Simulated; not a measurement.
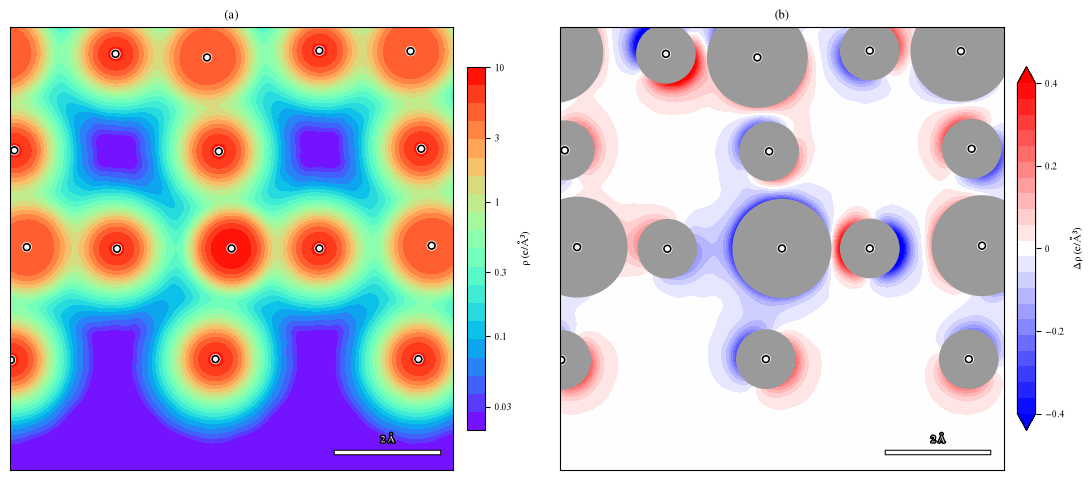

A point defect in Nb2O5, in a 42-site supercell (relaxed): (a) valence pseudo-density and (b) its difference from the perfect crystal, on a plane through the defect site (centre) and two of its neighbours; periodic copies of the defect may show near the edges. Circles mark nuclei; grey discs cover the cores in (b).

Host space group C2/m; k mesh 2×2×1, Gaussian smearing of 0.05 eV; spin-polarised. The host cell comes from a database of computed structures, not from a measurement. Periodic copies of the defect are only 7.8 Å apart, so its states may overlap. The defect started at one place with small seeded moments; other sites and spin states weren't tried.

These are results of DFT PBE, scalar-relativistic, plane waves, PAW, not measurements.

> Which defect is it: interstitial H, an oxygen vacancy or Ti on a niobium site?

Ti on a niobium site: the site holds an atom whose density differs from that of its host twins. Counted by group (filled d shells left out), the cell holds 1 valence electron fewer than the perfect one, and no moment. The electron count is odd, yet no moment remains: both spins share partly filled bands (by smearing, or filled at some k-points only), which isn't shown to be the ground state.

Timing: 3 timed runs behind this (inputs of 42 atoms) needed 7.5 s to 3.4 min of wall time each, on 4 threads of Arm Neoverse V2. Launch command: `dft run input.yaml --threads 4 --pin off --max-ram 10240MiB --backend cpu --events-out ev --progress --plain --runs-dir out`. The machines were shared with other jobs. The program was a development build.
